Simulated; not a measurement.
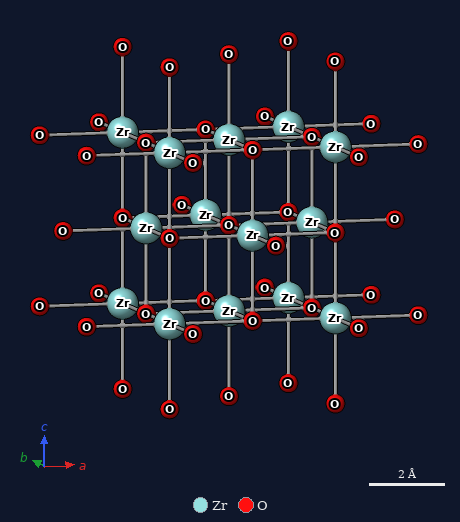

The starting point is a symmetric starting cell of ZrO. Style: ball-and-stick. Shown: the conventional cell (4 times the calculation's cell), slightly off an axis. Lengths and directions refer to the drawn axes.

Method: DFT r2SCAN, scalar-relativistic, plane waves, PAW. Settings: plane-wave cutoff 500 eV; k-point mesh 16 × 16 × 16; occupations gaussian; smearing width 0.1 eV; no spin polarisation.

Change: All lengths are scaled by +1.6 % (volume +5.0 %), the atoms keeping their fractional coordinates. No relaxation follows. The starting cell wasn't computed here and needn't be at equilibrium, so pressure and forces aren't due to the change alone.

Predict the response.

Answer. Among the bonded contacts that change: O–Zr 2.310 → 2.348 Å. The space group stays Fm-3m (No. 225). The pressure is −14.1 GPa (not all of it need come from the change, since the unchanged cell can be under pressure at this level too). All forces vanish by symmetry.

Drawn alike, the variant:

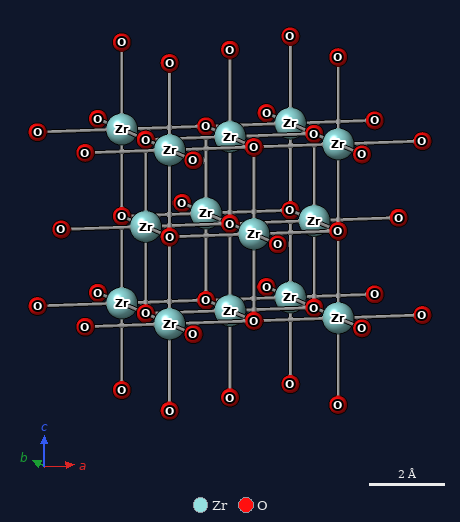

Cost: the r2SCAN single point behind this (2 atoms in its input) took 5.9 s of wall time on one thread (processor not recorded). The program was a development build.
